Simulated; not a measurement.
System: CuO, space group Cc (No. 9).

The given structure:
```yaml
crystal:
  lattice:
    - [2.34465, -1.71340, 0.00000]
    - [2.34465, 1.71340, 0.00000]
    - [-0.86055, 0.00000, 5.05944]
  atoms:
    - { symbol: Cu, position: [0.00320, 0.49680, 0.00000] }
    - { symbol: Cu, position: [0.49680, 0.00320, 0.50000] }
    - { symbol: O, position: [0.57140, 0.40560, 0.25370] }
    - { symbol: O, position: [0.40560, 0.57140, 0.75370] }
```

Calculation: plane-wave DFT, no spin polarisation; energies at scaled volumes of the given cell, shape and fractions fixed, counted from the fit's minimum, third-order Birch-Murnaghan fit. Level: PBE.

- k mesh: 10×10×5
- occupations: Fermi–Dirac
- smearing width: 0.05 eV
- potentials: built-in PAW
- wave cutoff: 420 eV
- density cutoff: 1680 eV

Describe the result: the energy and pressure against volume. The volume takes the values 9.55, 9.76, 9.96, 10.16, 10.37, 10.57, 10.77 Å³/atom.

A third-order Birch–Murnaghan fit gives V0 = 10.50 Å³/atom, B0 = 160 GPa and B′ = 4.8. The energy is 51.46 meV/atom at volume 9.55 Å³/atom and 3.33 meV/atom at 10.77 Å³/atom; the lowest computed point is at volume 10.57 Å³/atom (0.22 meV/atom). The pressure falls from 19.01 GPa at volume 9.55 Å³/atom to −3.86 GPa at 10.77 Å³/atom, and changes sign near 10.50 Å³/atom.

```json
{"volume (Å³/atom)": "9.55", "energy (meV/atom)": "51.46", "pressure (GPa)": "19.01"}
{"volume (Å³/atom)": "9.76", "energy (meV/atom)": "30.51", "pressure (GPa)": "14.07"}
{"volume (Å³/atom)": "9.96", "energy (meV/atom)": "15.53", "pressure (GPa)": "9.65"}
{"volume (Å³/atom)": "10.16", "energy (meV/atom)": "5.83", "pressure (GPa)": "5.70"}
{"volume (Å³/atom)": "10.37", "energy (meV/atom)": "0.90", "pressure (GPa)": "2.15"}
{"volume (Å³/atom)": "10.57", "energy (meV/atom)": "0.22", "pressure (GPa)": "-1.02"}
{"volume (Å³/atom)": "10.77", "energy (meV/atom)": "3.33", "pressure (GPa)": "-3.86"}
```

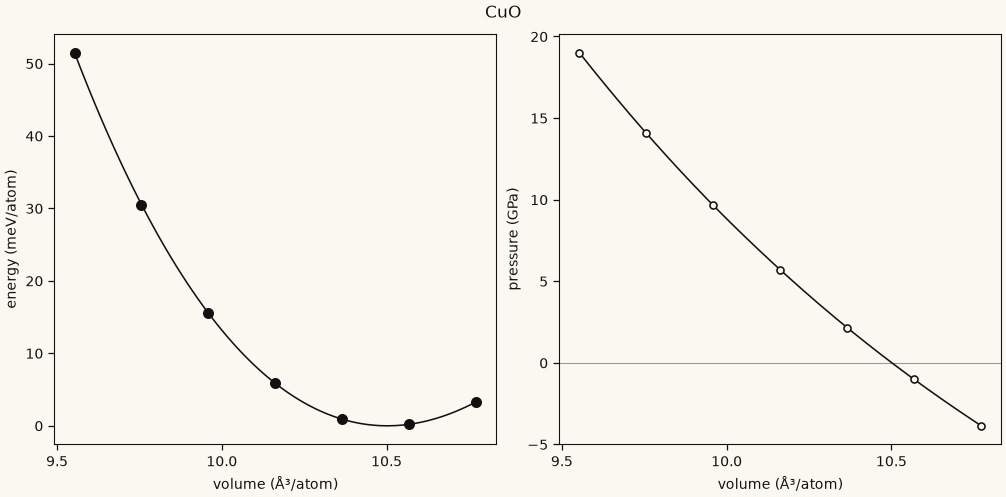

Limits of the calculation: the atomic fractions, and in a volume scan the shape, are frozen while scaling, which makes layered, chain and framework solids too stiff.

Wall times with 4 atoms in the input: PBE single point (7 runs), 5.9 to 8.8 s each on 2 threads of Intel Xeon Platinum 8259CL (Skylake/Cascade Lake); PBE equation of state, 78 s on one thread of Intel Xeon at 2.3 GHz. This isn't a like-for-like benchmark. The hosts were shared with other jobs. The program was a development build.
